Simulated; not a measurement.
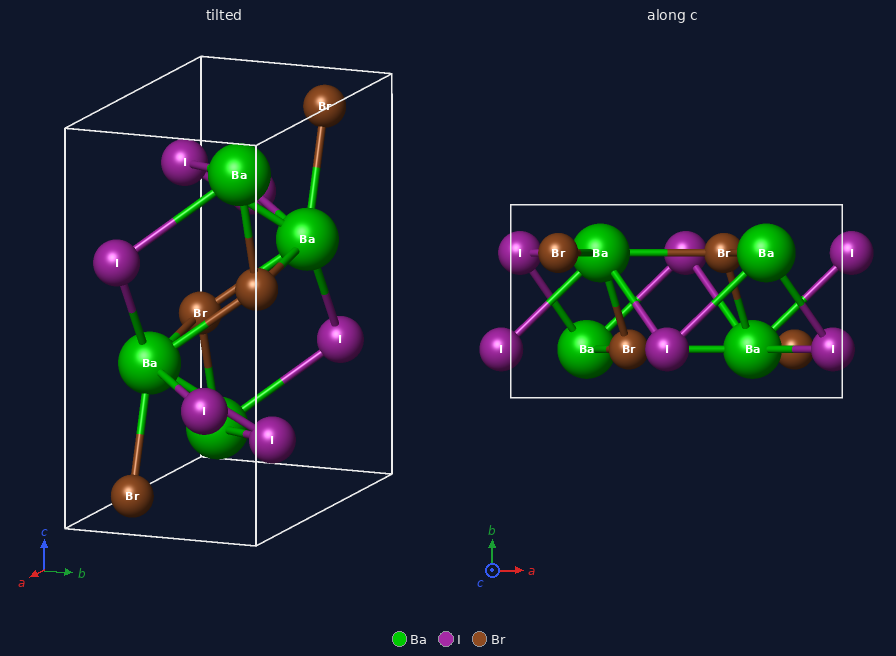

The crystal in a ball-and-stick representation, seen slightly off an axis and along the c axis. Thin lines show the conventional unit cell, with boundary atoms drawn in all their periodic places.

BaIBr, space group Pnma (No. 62), a = 8.783 Å, b = 5.110 Å, c = 10.146 Å, α = 90.00°, β = 90.00°, γ = 90.00°. The starting point was a structure listed in the Materials Project. Earlier steps of the study may have refined or changed the cell and positions. An electronic-structure calculation with the program was run on it.

This one geometry was computed with an electronic-structure code (DFT, plane waves, PAW) at four levels of theory: LDA, PBE, LC-wPBE and r2SCAN. It was relaxed beforehand with r2SCAN.

Question: Which level gives the highest pressure at this volume, and what does that say about its equilibrium volume?

Answer: Highest: PBE (0.3 GPa) and r2SCAN (0.0 GPa), which points to the largest equilibrium volume. Lowest, with the smallest volume: LDA (-2.8 GPa). Levels within 0.5 GPa of each other can't be told apart.

Question: How does the band gap change with the level of theory?

Answer: LDA: a gap of 3.34 eV, direct; PBE: a gap of 3.52 eV, direct; r2SCAN: a gap of 3.98 eV, direct; LC-wPBE: a gap of 9.34 eV, direct.

Question: Collect the results in a table.

Answer:
| level | cutoff (eV) | k-mesh of the run's cell | gap (eV) | pressure (GPa) |
| --- | --- | --- | --- | --- |
| LDA | 420 | 4×6×4 | 3.34 | -2.8 |
| PBE | 420 | 4×6×4 | 3.52 | 0.3 |
| LC-wPBE | 420 | 2×4×2 | 9.34 | -0.5 |
| r2SCAN | 500 | 4×6×4 | 3.98 | 0.0 |

Gaps are taken on the k-mesh, the band path or extra points of each run.

Wall-clock times with 12 atoms in the input: LDA single point, 38 s; PBE band structure, 56 s; r2SCAN single point, 58 s; LC-wPBE single point, 6.3 min. They ran on 4 threads of Intel Xeon Platinum 8259CL (Skylake/Cascade Lake). Launch command: `dft run input.yaml --threads 4 --pin off --max-ram 7372MiB --backend cpu --events-out ev --progress --plain --runs-dir out`. Each time covers all that its run computed. The hosts were shared, and the program was a development build.
